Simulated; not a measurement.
## Run report: Ta8N9, geometry relaxation (part 3 of 4)

Ta8N9 (slab, 34 atoms in the cell); DFT PBE+D3(BJ), scalar-relativistic, plane waves, PAW, no spin polarisation; cutoff 420 eV, 4×3×1 k-mesh, Gaussian smearing of 0.1 eV. The structure derives from an entry of the Crystallography Open Database. The input holds or restrains some coordinates. It belongs to a series of runs on one base structure; here: 1 N2 a cell, flat, over a hollow Ta-N site.

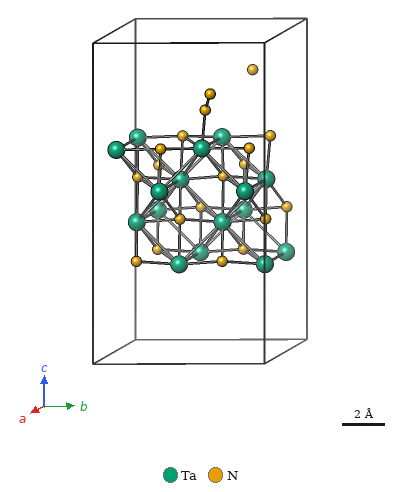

Fig. 1: The geometry at step 9 of the log (ball-and-stick view of the cell of the calculation, with the vacuum cut short, seen slightly off an axis).

### Output, continued
```
  k-point 2: bands = ["-64.7040", "-64.7017", "-64.6764", "-64.6758", "-64.6602", "-64.6298", "-64.5899", "-64.4592", "-64.3959", "-64.3681", "-64.3001", "-64.2712", "-64.2400", "-64.2135", "-64.2078", "-64.1830", "-31.6928", "-31.5869", "-31.5599", "-31.5303", "-31.5119", "-31.4911", "-31.4772", "-31.4492", "-31.4373", "-31.4230", "-31.3716", "-31.3497", "-31.3439", "-31.3387", "-31.3194", "-31.2962", "-31.2761", "-31.2615", "-31.2413", "-31.2105", "-31.1258", "-31.1130", "-31.0749", "-31.0619",
      "-31.0319", "-31.0230", "-30.9901", "-30.9686", "-30.9483", "-30.9417", "-30.8898", "-30.8824", "-30.7999", "-30.7908", "-30.7850", "-30.7776", "-30.7382", "-30.7355", "-30.6883", "-30.6789", "-30.6686", "-30.6610", "-30.6528", "-30.6260", "-30.6170", "-30.5431", "-30.5109", "-30.4637", "-20.0564", "-13.0218", "-12.0380", "-11.8698", "-11.8367", "-11.7160", "-11.6346", "-11.6042", "-11.5344", "-11.3096", "-10.9093", "-10.8917", "-10.8186", "-10.8000", "-10.4366", "-10.3582",
      "-10.3015", "-7.1329", "-4.1803", "-3.8728", "-3.7974", "-3.5732", "-3.5584", "-3.5426", "-3.2076", "-3.1798", "-3.1499", "-3.0639", "-3.0270", "-2.7905", "-2.7582", "-2.5986", "-2.4260", "-2.3424", "-2.3305", "-2.1826", "-2.1572", "-1.9089", "-1.7944", "-1.5252", "-1.4998", "-1.3849", "-1.2910", "-1.1877", "-1.1251", "-1.1096", "-0.9253", "-0.8159", "-0.7845", "-0.7521", "-0.7190", "-0.5852", "-0.5394", "-0.3850", "-0.1916", "-0.1304",
      "-0.0892", "-0.0486", "0.0683", "0.0917", "0.2025", "0.2651", "0.2949", "0.4217", "0.4916", "0.5417", "0.6029", "0.8292", "0.9163", "1.5413", "1.8606", "1.9878", "2.0899", "2.2797", "2.3431", "2.6027", "2.6681", "2.7593", "3.0586", "3.1187", "3.2400", "3.4058", "3.8432", "3.8972", "4.0014", "4.0230", "4.1015", "4.1252", "4.3329", "4.5708", "4.8445", "5.0752", "5.2420", "5.2694", "5.3330", "5.4597",
      "5.5420", "5.6892", "5.7578", "5.8345", "5.9768", "6.1002", "6.1955", "6.4676", "6.7201", "6.7850", "6.8414", "6.8664", "6.9252", "6.9693", "7.1386", "7.1671", "7.2763", "7.4308", "7.4999", "7.5390", "7.5705", "7.6671", "7.6995"]
  k-point 6: bands = ["-64.6925", "-64.6898", "-64.6893", "-64.6864", "-64.6461", "-64.6439", "-64.5883", "-64.4609", "-64.3830", "-64.3811", "-64.2870", "-64.2844", "-64.2270", "-64.2263", "-64.1982", "-64.1927", "-31.5353", "-31.5215", "-31.5113", "-31.5019", "-31.4789", "-31.4766", "-31.4490", "-31.4374", "-31.4133", "-31.3846", "-31.3769", "-31.3738", "-31.3455", "-31.3209", "-31.2724", "-31.2625", "-31.2383", "-31.2172", "-31.1610", "-31.1556", "-31.1234", "-31.1197", "-31.0948", "-31.0719",
      "-31.0237", "-31.0202", "-31.0159", "-31.0006", "-30.9946", "-30.9744", "-30.9460", "-30.9396", "-30.8613", "-30.8574", "-30.8107", "-30.8035", "-30.7446", "-30.7246", "-30.7228", "-30.7106", "-30.6901", "-30.6863", "-30.6770", "-30.6477", "-30.6259", "-30.6081", "-30.5582", "-30.5500", "-20.0563", "-12.5192", "-12.2641", "-12.0481", "-11.8341", "-11.6876", "-11.6605", "-11.5866", "-11.5255", "-11.1798", "-11.0412", "-10.9322", "-10.7710", "-10.6795", "-10.5488", "-10.4183",
      "-10.2840", "-7.1295", "-3.8755", "-3.8166", "-3.6228", "-3.4493", "-3.3249", "-3.2193", "-3.1925", "-3.1636", "-3.0988", "-2.9759", "-2.7869", "-2.7495", "-2.7019", "-2.5881", "-2.5478", "-2.2812", "-2.1816", "-2.1539", "-2.0912", "-1.9304", "-1.8583", "-1.7448", "-1.6069", "-1.4656", "-1.3163", "-1.2592", "-1.2161", "-1.1871", "-1.0117", "-0.9797", "-0.8909", "-0.6810", "-0.5771", "-0.5562", "-0.4859", "-0.3236", "-0.2668", "-0.2065",
      "-0.0446", "-0.0086", "0.0610", "0.0798", "0.1630", "0.1925", "0.2845", "0.3200", "0.4607", "0.5152", "0.5646", "0.6918", "0.8871", "1.8353", "2.0021", "2.1938", "2.4384", "2.4868", "2.6445", "2.6942", "2.8042", "2.9438", "2.9684", "3.0005", "3.1343", "3.2428", "3.4550", "3.6903", "3.7157", "3.7542", "3.7943", "3.8163", "4.2519", "4.8689", "4.9690", "5.0054", "5.0647", "5.1028", "5.2633", "5.3691",
      "5.4075", "5.5184", "5.5528", "5.6952", "5.7934", "5.9014", "6.0975", "6.2790", "6.3374", "6.4304", "6.5081", "6.5409", "6.7028", "6.8398", "6.9066", "7.0791", "7.1289", "7.2507", "7.3657", "7.4353", "7.4726", "7.5801", "7.6580"]
--- Relaxed structure (21 steps of the walk, 20 accepted, 0 SCFs on fresh bases) ---
  F+E_penalty+E_count = -165858.73230856 eV   max|allowed force component| = 1.570e-2 eV/Å
  atoms:
    - { symbol: Ta, position: [0.21596595849999994, 0.9319319171, 0.3329446584] }
    - { symbol: Ta, position: [0.21596595859999998, 0.4319319171, 0.3329446584] }
    - { symbol: Ta, position: [0.7159659585, 0.9319319171, 0.3329446584] }
    - { symbol: Ta, position: [0.7159659586, 0.4319319171, 0.3329446584] }
    - { symbol: N, position: [0.8591591502, 0.7183183005000001, 0.3461485805] }
    - { symbol: N, position: [0.8591591502000001, 0.21831830050000003, 0.3461485805] }
    - { symbol: N, position: [0.3591591502, 0.7183183005000001, 0.3461485805] }
    - { symbol: N, position: [0.3591591502, 0.21831830050000003, 0.3461485805] }
    - { symbol: Ta, position: [0.0751251087, 0.6502502175000001, 0.4121681906] }
    - { symbol: Ta, position: [0.0751251087, 0.1502502175, 0.4121681906] }
    - { symbol: Ta, position: [0.5751251087, 0.6502502175000001, 0.4121681906] }
    - { symbol: Ta, position: [0.5751251088, 0.1502502175, 0.4121681906] }
    - { symbol: N, position: [0.7183183005, 0.43663660100000007, 0.4253721127] }
    - { symbol: N, position: [0.7183183004999999, 0.936636601, 0.4253721127] }
    - { symbol: N, position: [0.2183183005, 0.43663660100000007, 0.4253721127] }
    - { symbol: N, position: [0.2183183004999999, 0.936636601, 0.4253721127] }
    - { symbol: Ta, position: [0.9351078908342667, 0.3711599558991436, 0.4921828239101897] }
    - { symbol: Ta, position: [0.9351756911991644, 0.8701803601437567, 0.4925027524672877] }
    - { symbol: Ta, position: [0.4360862775383143, 0.371060933992608, 0.4921502620216033] }
    - { symbol: Ta, position: [0.43533678369503387, 0.8702971091445549, 0.4926568417842294] }
    - { symbol: N, position: [0.5779878874649303, 0.15577894053308686, 0.5044739132446816] }
    - { symbol: N, position: [0.5766415948830762, 0.6553359554993621, 0.5060254153804697] }
    - { symbol: N, position: [0.07765317332753531, 0.15513481788031752, 0.5042606271170831] }
    - { symbol: N, position: [0.07900304680750705, 0.6553788312311268, 0.5060155799165442] }
    - { symbol: Ta, position: [0.7921033288544757, 0.08442715574756364, 0.5704502377102432] }
    - { symbol: Ta, position: [0.7920898661440542, 0.5842502778343207, 0.5726735050121312] }
    - { symbol: Ta, position: [0.2922772099109475, 0.08427887845355536, 0.5704004529314897] }
    - { symbol: Ta, position: [0.2876399598834922, 0.5754397048103527, 0.571053559523353] }
    - { symbol: N, position: [0.4483038840477355, 0.8964272261629915, 0.5817334329804308] }
    - { symbol: N, position: [0.43611674596962774, 0.38162944103379426, 0.5802820464313261] }
    - { symbol: N, position: [0.9481469433897267, 0.8965252529986257, 0.5814403918145807] }
    - { symbol: N, position: [0.9455886448707636, 0.38161176730969276, 0.5802422674134882] }
    - { symbol: N, position: [-0.19857433152622017, 0.5999399826938517, 0.7084755909890684] }
    - { symbol: N, position: [-0.20378751404396905, 0.59006955234706, 0.6618693554448477] }
```

### Trajectory as extended XYZ (Å, eV, eV/Å), 6 of the 21 frames kept, from step=1 to step=21
```
34
Lattice="5.8570 0.0000 0.0000 -2.9285 7.6762 0.0000 0.0000 0.0000 24.0280" Properties=species:S:1:pos:R:3:forces:R:3 step=1 energy=-165857.93045
Ta   -1.4643    7.1537    8.0000    0.0132   0.2611   0.3256
Ta    0.0000    3.3156    8.0000    0.0048   0.2550   0.3150
Ta    1.4643    7.1537    8.0000    0.0002   0.2439   0.2871
Ta    2.9285    3.3156    8.0000    0.0027   0.2641   0.3095
N     2.9285    5.5140    8.3173   -0.0004  -0.5186   0.4694
N     4.3928    1.6759    8.3173   -0.0027  -0.5118   0.4777
N     0.0000    5.5140    8.3173   -0.0063  -0.5131   0.4582
N     1.4643    1.6759    8.3173   -0.0023  -0.4962   0.4475
Ta   -1.4643    4.9915    9.9036   -0.0125   0.1791  -0.3782
Ta    0.0000    1.1534    9.9036   -0.0004   0.1771  -0.3402
Ta    1.4643    4.9915    9.9036    0.0103   0.1825  -0.3752
Ta    2.9285    1.1534    9.9036    0.0054   0.1804  -0.3429
N     2.9285    3.3517   10.2208   -0.0027   0.0605  -0.3767
N     1.4643    7.1898   10.2208   -0.0026   0.0565  -0.3973
N     0.0000    3.3517   10.2208   -0.0008   0.0403  -0.3753
N    -1.4643    7.1898   10.2208   -0.0033   0.0348  -0.3659
Ta    4.3931    2.8427   11.8319   -0.0107   0.1388   0.1212
Ta    2.9288    6.6808   11.8319    0.0247   0.0269  -0.0215
Ta    1.4646    2.8427   11.8319   -0.0323   0.0225  -0.0193
Ta    0.0003    6.6808   11.8319   -0.0071   0.0265  -0.0064
N     2.9291    1.1952   12.1384    0.0185  -0.0590   0.0170
N     1.4648    5.0333   12.1384    0.0006  -0.0813   0.0701
N     0.0006    1.1952   12.1384   -0.0120  -0.0686  -0.0009
N    -1.4637    5.0333   12.1384    0.0295  -0.0355   0.0628
Ta    4.3930    0.6170   13.7152    0.0251   0.0108   0.0180
Ta    2.9287    4.4551   13.7152   -0.0104   0.2961   0.0187
Ta    1.4644    0.6170   13.7152   -0.0143   0.0729   0.0068
Ta    0.0002    4.4551   13.7152    0.0527   0.1023  -0.1240
N     0.0001    6.8302   13.9784    0.0369  -0.0218  -0.1188
N     1.4643    2.9921   13.9784   -0.0840  -0.0909   0.0023
N     2.9286    6.8302   13.9784   -0.0730   0.1030  -0.2576
N     4.3929    2.9921   13.9784    0.0599  -0.1044  -0.1234
N    -1.4641    5.6427   16.4584    1.2293   0.1852   0.1805
N    -2.5317    5.3777   16.4584   -1.2364  -0.4205   0.0393
34
Lattice="5.8570 0.0000 0.0000 -2.9285 7.6762 0.0000 0.0000 0.0000 24.0280" Properties=species:S:1:pos:R:3:forces:R:3 step=5 energy=-165858.06799
Ta   -1.4643    7.1537    8.0000   -0.0029   0.2623   0.3067
Ta    0.0000    3.3156    8.0000    0.0053   0.2615   0.3158
Ta    1.4643    7.1537    8.0000    0.0082   0.2547   0.2973
Ta    2.9285    3.3156    8.0000    0.0083   0.2609   0.3149
N     2.9285    5.5140    8.3173   -0.0011  -0.5195   0.4675
N     4.3928    1.6759    8.3173   -0.0065  -0.5105   0.4708
N     0.0000    5.5140    8.3173   -0.0022  -0.5210   0.4621
N     1.4643    1.6759    8.3173    0.0032  -0.5066   0.4614
Ta   -1.4643    4.9915    9.9036   -0.0078   0.2039  -0.3967
Ta    0.0000    1.1534    9.9036   -0.0035   0.2383  -0.3669
Ta    1.4643    4.9915    9.9036    0.0120   0.1968  -0.3818
Ta    2.9285    1.1534    9.9036    0.0086   0.2440  -0.3401
N     2.9285    3.3517   10.2208   -0.0112   0.0787  -0.3662
N     1.4643    7.1898   10.2208   -0.0012   0.0666  -0.4084
N     0.0000    3.3517   10.2208    0.0018   0.0667  -0.3786
N    -1.4643    7.1898   10.2208    0.0016   0.0611  -0.3985
Ta    4.3933    2.8511   11.8357   -0.0231   0.0103  -0.0236
Ta    2.9298    6.6854   11.8287   -0.0111  -0.0149  -0.0027
Ta    1.4649    2.8471   11.8325    0.0567   0.0232   0.0042
Ta    0.0004    6.6857   11.8295    0.0004   0.0123   0.0036
N     2.9302    1.1974   12.1388   -0.0047  -0.0105  -0.0059
N     1.4656    5.0346   12.1416    0.0107   0.0029  -0.0071
N     0.0002    1.1969   12.1371    0.0065  -0.0176  -0.0130
N    -1.4623    5.0379   12.1416   -0.0413  -0.0284  -0.0023
Ta    4.3932    0.6262   13.7125   -0.0394   0.0243   0.0078
Ta    2.9279    4.4786   13.7256   -0.0108   0.0652   0.1615
Ta    1.4642    0.6267   13.7126    0.0290  -0.0045   0.0118
Ta    0.0055    4.4625   13.7031   -0.0195  -0.0225  -0.0298
N     0.0011    6.8334   13.9722   -0.0136   0.0066   0.0158
N     1.4601    2.9963   13.9751    0.0004  -0.0226  -0.0230
N     2.9263    6.8402   13.9659    0.0075  -0.0094   0.0140
N     4.3990    2.9947   13.9679    0.0164  -0.0415  -0.0171
N    -1.5547    5.4201   16.8174   -1.6935  -0.5502  -0.4867
N    -2.5197    5.0499   16.3758    1.7168   0.4395   0.3334
34
Lattice="5.8570 0.0000 0.0000 -2.9285 7.6762 0.0000 0.0000 0.0000 24.0280" Properties=species:S:1:pos:R:3:forces:R:3 step=9 energy=-165858.57557
Ta   -1.4643    7.1537    8.0000   -0.0085   0.2565   0.3113
Ta    0.0000    3.3156    8.0000    0.0014   0.2501   0.3240
Ta    1.4643    7.1537    8.0000    0.0009   0.2481   0.2948
Ta    2.9285    3.3156    8.0000   -0.0027   0.2454   0.3072
N     2.9285    5.5140    8.3173    0.0113  -0.5225   0.4992
N     4.3928    1.6759    8.3173   -0.0008  -0.4940   0.4419
N     0.0000    5.5140    8.3173   -0.0027  -0.5228   0.4711
N     1.4643    1.6759    8.3173    0.0032  -0.4873   0.4431
Ta   -1.4643    4.9915    9.9036   -0.0491   0.2359  -0.2471
Ta    0.0000    1.1534    9.9036    0.0063   0.1775  -0.3992
Ta    1.4643    4.9915    9.9036    0.0365   0.2256  -0.2589
Ta    2.9285    1.1534    9.9036    0.0062   0.1402  -0.3999
N     2.9285    3.3517   10.2208   -0.0520   0.1661  -0.4577
N     1.4643    7.1898   10.2208    0.0068   0.0605  -0.3749
N     0.0000    3.3517   10.2208    0.0283   0.0898  -0.4855
N    -1.4643    7.1898   10.2208    0.0003   0.0449  -0.3402
Ta    4.3894    2.8506   11.8238    0.0439   0.0879   0.0810
Ta    2.9312    6.6850   11.8375   -0.0074  -0.0656  -0.0130
Ta    1.4689    2.8482   11.8265   -0.0711   0.0912   0.0454
Ta    0.0006    6.6875   11.8413    0.0320  -0.1540  -0.0502
N     2.9278    1.2017   12.1227    0.0162  -0.0183   0.0008
N     1.4637    5.0303   12.1605   -0.0294   0.0099   0.0706
N     0.0027    1.1963   12.1173   -0.0032  -0.0152  -0.0005
N    -1.4631    5.0310   12.1588    0.0570   0.0332   0.0456
Ta    4.3895    0.6513   13.7078    0.1085  -0.0527  -0.0458
Ta    2.9435    4.4810   13.7753   -0.1060   0.2868  -0.1269
Ta    1.4717    0.6620   13.7140   -0.0766   0.0167  -0.0170
Ta   -0.0054    4.4220   13.7214   -0.0054   0.0481  -0.0200
N    -0.0010    6.8903   13.9790   -0.0339  -0.0656  -0.0100
N     1.4573    2.9539   13.9702   -0.0193  -0.1409  -0.0126
N     2.9318    6.8964   13.9683   -0.0178   0.0288  -0.0540
N     4.4288    2.9237   13.9286   -0.0066  -0.0869  -0.0105
N    -1.8014    5.3191   16.7325   -1.2433  -0.9617  -1.4849
N    -2.3142    4.8764   15.8053    1.3771   0.8448   1.4715
34
Lattice="5.8570 0.0000 0.0000 -2.9285 7.6762 0.0000 0.0000 0.0000 24.0280" Properties=species:S:1:pos:R:3:forces:R:3 step=13 energy=-165858.71493
Ta   -1.4643    7.1537    8.0000   -0.0042   0.2596   0.3038
Ta    0.0000    3.3156    8.0000   -0.0002   0.2498   0.3266
Ta    1.4643    7.1537    8.0000    0.0016   0.2568   0.2932
Ta    2.9285    3.3156    8.0000   -0.0013   0.2493   0.3218
N     2.9285    5.5140    8.3173    0.0072  -0.5246   0.4932
N     4.3928    1.6759    8.3173    0.0004  -0.4959   0.4443
N     0.0000    5.5140    8.3173    0.0007  -0.5225   0.4645
N     1.4643    1.6759    8.3173   -0.0001  -0.4901   0.4492
Ta   -1.4643    4.9915    9.9036   -0.0437   0.2002  -0.3072
Ta    0.0000    1.1534    9.9036    0.0150   0.1835  -0.4068
Ta    1.4643    4.9915    9.9036    0.0527   0.1924  -0.3174
Ta    2.9285    1.1534    9.9036    0.0053   0.1457  -0.3939
N     2.9285    3.3517   10.2208   -0.0364   0.1620  -0.4543
N     1.4643    7.1898   10.2208    0.0104   0.0444  -0.3988
N     0.0000    3.3517   10.2208    0.0230   0.0829  -0.4754
N    -1.4643    7.1898   10.2208    0.0178   0.0362  -0.3745
Ta    4.3909    2.8506   11.8264   -0.0119  -0.0022   0.0059
Ta    2.9333    6.6809   11.8321   -0.0048   0.0020   0.0023
Ta    1.4678    2.8496   11.8283    0.0133  -0.0177  -0.0048
Ta    0.0039    6.6804   11.8364    0.0018   0.0109   0.0041
N     2.9304    1.1963   12.1214   -0.0028   0.0048   0.0066
N     1.4616    5.0307   12.1601    0.0018  -0.0042  -0.0150
N     0.0038    1.1915   12.1166    0.0026   0.0004   0.0021
N    -1.4549    5.0320   12.1572    0.0144  -0.0056  -0.0141
Ta    4.3959    0.6413   13.7032   -0.0065   0.0066   0.0057
Ta    2.9404    4.4944   13.7599   -0.0054  -0.0196   0.0747
Ta    1.4714    0.6542   13.7074    0.0030   0.0013  -0.0068
Ta   -0.0024    4.4186   13.7199   -0.0103  -0.0204   0.0237
N     0.0007    6.8769   13.9740   -0.0026   0.0064   0.0150
N     1.4499    2.9414   13.9614    0.0025   0.0095  -0.0215
N     2.9367    6.8804   13.9663   -0.0106   0.0209   0.0014
N     4.4283    2.9234   13.9304    0.0113   0.0045  -0.0219
N    -2.4017    4.8604   16.9652   -0.0715  -0.0797  -0.1836
N    -2.5726    4.6588   15.8710    0.0273   0.0529   0.1584
```

Cost: the PBE+D3(BJ) relaxation behind this (34 atoms in its input) needed 23 min on 4 threads of Arm Neoverse V2, with a peak memory of 3.9 GiB. The command was `dft run input.yaml --threads 4 --pin off --max-ram 10240MiB --backend cpu --events-out ev --progress --plain --runs-dir out`. The host was shared, and the program was a development build.
